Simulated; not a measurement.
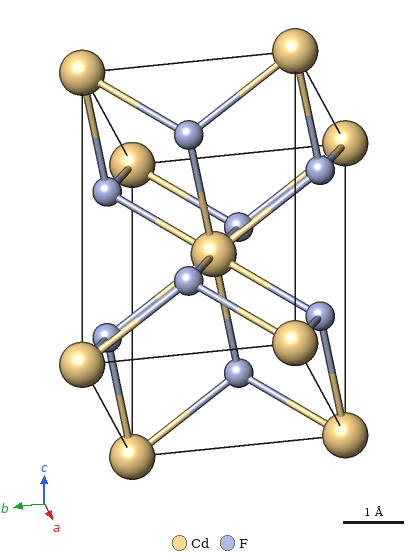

A ball-and-stick rendering, viewed from a general direction. The box is the conventional unit cell; atoms on or close to its faces, edges and corners are drawn wherever they repeat. Cell: a = 3.696 Å, b = 3.696 Å, c = 5.469 Å, α = 90.00°, β = 90.00°, γ = 90.00°.

In words:

The structure is one of CdF₂. It is body-centred tetragonal, space group I4/mmm (No. 139). One cell contains 2 Cd, 4 F, 6 atoms in all. Each Cd atom is coordinated by eight F in a cubic arrangement at about 2.3 Å. F bonds to four Cd in a tetrahedral arrangement at about 2.3 Å. The bonds build a three-dimensional framework.

Provenance: a structure as deposited in the Crystallography Open Database. The cell was then strained or its atoms displaced on purpose. A calculation with the program used it as input.

At this level of theory the cell isn't at rest (compressed, at 6 GPa), so its distances can differ from those at equilibrium, the more so the softer the solid.

The r2SCAN single point behind this (3 atoms in its input) took 8.7 s of wall time on one thread (processor not recorded). Command: `dft run input.yaml --threads 1 --pin off --max-ram 1228MiB --backend cpu --events-out ev --progress --plain --runs-dir out`. The program was a development build.
